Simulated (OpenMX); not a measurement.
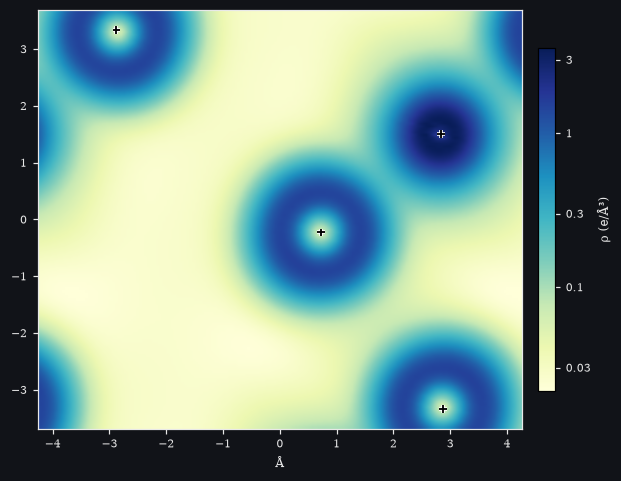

The valence electron density on a plane through atoms (crosses mark nuclei in the plane).

Theory: Kohn-Sham DFT of a periodic cell, PBE, OpenMX 2013 PBE set (OpenMX 3.8.5).

Candidates:
A. Ti (slab), a = 2.84 Å, b = 2.84 Å, c = 24.28 Å, α = 90.00°, β = 90.00°, γ = 109.47°. Not relaxed (largest force component 0.6 eV/Å).
B. Ru, a = 2.71 Å, b = 2.71 Å, c = 4.28 Å, α = 90.00°, β = 90.00°, γ = 120.00°. Space group P6₃/mmc; computed pressure about 14 GPa in this cell.
C. Ba₂N, a = 4.03 Å, b = 4.03 Å, c = 7.83 Å, α = 75.09°, β = 75.09°, γ = 60.00°. Space group P1; changed on purpose from its base cell (atoms moved at random by about 0.05 A); not relaxed (largest force 0.4 eV/Å).

Which system is this?

Candidate C: Ba₂N on the (11̄0) plane of the conventional cell, which holds Ba and N. Ba–N (2.73 Å): ρ at the midpoint is about 0.26 e/Å³.

Time and hardware: 3 timed runs behind this (PBE single point; inputs of 2 to 5 atoms) took 98 s to 3.9 min of wall time each, on one thread of Arm Neoverse V1 or Arm Neoverse V2. Launch command of the longest: `openmx Ti.dat -nt 1 > Ti.std`. The hosts were shared with other jobs, which can slow a run.
